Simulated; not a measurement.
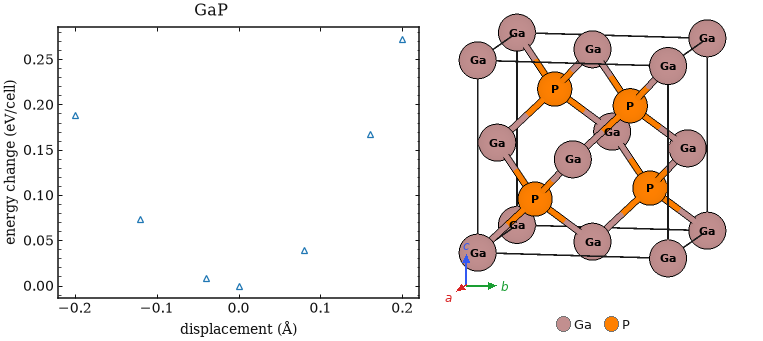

Plotted: energy change against displacement for GaP, space group F-43m (No. 216). The cell is drawn beside the plot.

The given structure:
```yaml
crystal:
  lattice:
    - [5.50507, 0.00000, 0.00000]
    - [0.00000, -5.50507, 0.00000]
    - [0.00000, 0.00000, -5.50507]
  atoms:
    - { symbol: Ga, position: [0.00000, 0.00000, 0.00000] }
    - { symbol: Ga, position: [0.50000, 0.50000, 0.00000] }
    - { symbol: Ga, position: [0.50000, 0.00000, 0.50000] }
    - { symbol: Ga, position: [0.00000, 0.50000, 0.50000] }
    - { symbol: P, position: [0.75000, 0.75000, 0.75000] }
    - { symbol: P, position: [0.25000, 0.25000, 0.75000] }
    - { symbol: P, position: [0.25000, 0.75000, 0.25000] }
    - { symbol: P, position: [0.75000, 0.25000, 0.25000] }
```

Computed with an electronic-structure code: one atom of a crystal moved along a line, all else fixed, by plane-wave density functional theory with PAW datasets, free energies less that of the undisturbed cell, pressure positive in compression; scalar-relativistic. Level: PBE, no spin polarisation.

- wave cutoff: 420 eV
- k mesh: 6×6×6
- occupations: Gaussian
- smearing width: 0.05 eV
- k shift: (0, 0, 0) (mesh steps)
- start: relaxed
- moved atom: 5
- direction: (0.5774, 0.5774, 0.5774) (Cartesian unit vector)

From this curve and the settings, what does the calculation give for the force along the direction (sum over moved atoms), pressure and gap on the k mesh at the same points?

The force along the direction (sum over moved atoms) falls from 1.71 eV/Å at displacement −0.20 Å to −2.98 eV/Å at 0.20 Å, and changes sign near 0.00 Å. The pressure goes from 0.347 GPa at displacement −0.20 Å to 0.526 GPa at 0.20 Å, not monotonically, with a low of 0.047 GPa at 0.00 Å. The gap on the k mesh stays open and runs from 1.290 eV at displacement −0.20 Å to 1.442 eV at 0.20 Å, with its largest value, 1.583 eV, at 0.00 Å.

```
displacement (Å)  force along the direction (sum over moved atoms) (eV/Å)  pressure (GPa)  gap on the k mesh (eV)
           -0.20                                                     1.71           0.347                   1.290
           -0.12                                                     1.15           0.166                   1.400
           -0.04                                                     0.43           0.061                   1.522
            0.00                                                     0.00           0.047                   1.583
            0.08                                                    -1.01           0.114                   1.523
            0.16                                                    -2.25           0.340                   1.467
            0.20                                                    -2.98           0.526                   1.442
```

Run times: 7 of the runs behind this (PBE single point; inputs of 8 atoms) took 17 to 31 s of wall time each (median 24 s), on one thread of Intel Xeon Platinum 8259CL (Skylake/Cascade Lake). Launch command: `dft run input.yaml --threads 1 --pin off --max-ram 2560MiB --backend cpu --events-out ev --progress --plain --runs-dir out`. The hosts were shared, and the program was a development build.
